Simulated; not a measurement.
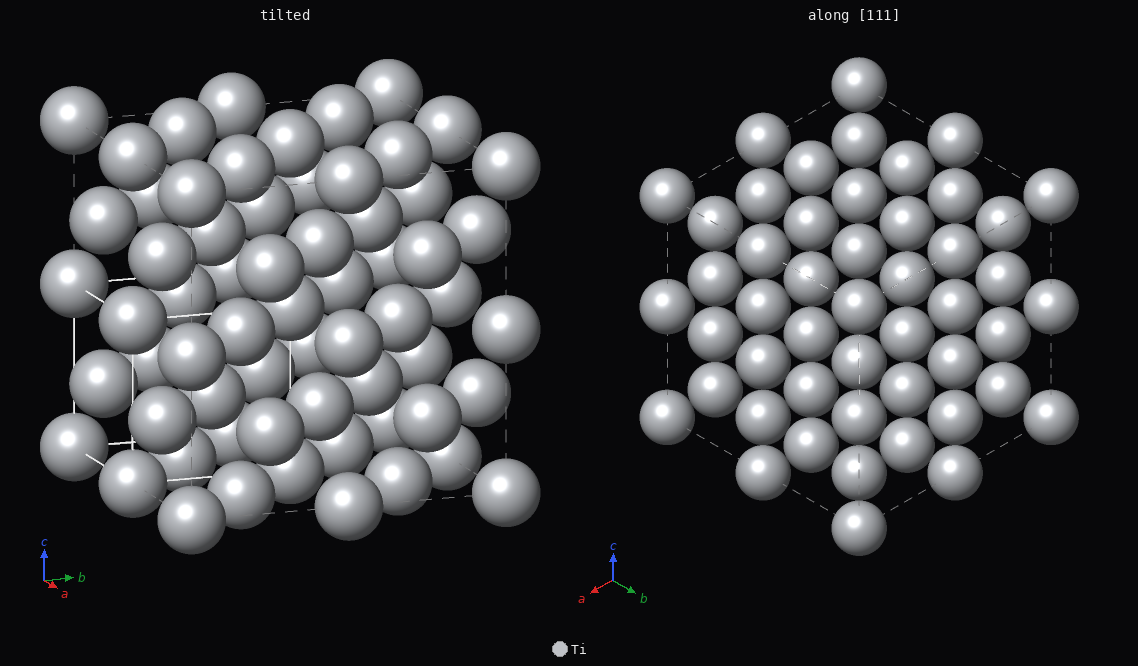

Structure drawing (spheres-only), viewed slightly off an axis and along [111]. The drawing covers 2×2×2 cells, and the solid lines enclose one conventional unit cell.

Characterise what is shown.

- The element is titanium.
- The symmetry is that of Fm-3m (No. 225), on a face-centred cubic lattice.
- Type of structure: face-centred cubic (Cu type).
- The cell holds four atoms.
- About every Ti there are twelve Ti in a cuboctahedral arrangement.

It derives from a structure as deposited in the Crystallography Open Database. Earlier steps of the study may have refined or changed the cell and positions. It was the input of a calculation with the program.

Timing: a run of the PBEsol single point behind this (6 atoms in its input) took 29 s of wall time on 2 threads of Arm Neoverse V2, with a peak memory of 0.89 GiB. The host was shared, and the program was a development build.
